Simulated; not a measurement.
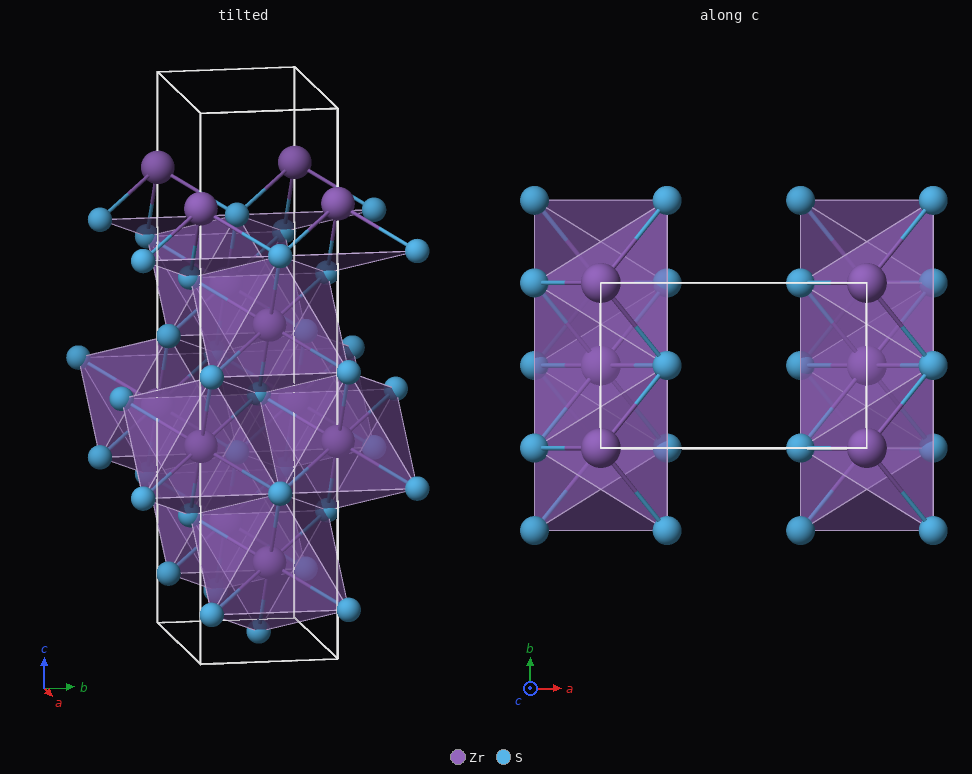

A polyhedral rendering, viewed slightly off an axis and along the c axis. The frame is the conventional unit cell; atoms at its boundary are shown with their periodic copies. Some neighbours outside the box are added.

Caption:

- The stoichiometry is ZrS2.
- The symmetry is that of Pm (No. 6), on a primitive monoclinic lattice.
- In the cell are 4 Zr, 8 S, which makes 4 formula units.
- Taking every contact within bonding distance, one finds Zr 3 to 6 (mean 5.2) and S 1 to 3 (mean 2.6). Some metal-metal contacts may not be counted.
- The bonds build ZrS2 chains along [010].

The structure was taken from a structure as deposited in the Crystallography Open Database. The crystal was then opened or pressed together across a cut. An electronic-structure calculation with the program was run on it.

At this level of theory the run's own cell isn't at rest (force components up to 1.3 eV/Å), so its distances can differ from those at equilibrium, the more so the softer the solid.

Run time: the PBE+D3(BJ) single point behind this (12 atoms in its input) needed 17 s on 2 threads of Intel Xeon 6975P-C (Granite Rapids), with a peak memory of 0.74 GiB. The host was shared, so the time is rough. The program was a development build.
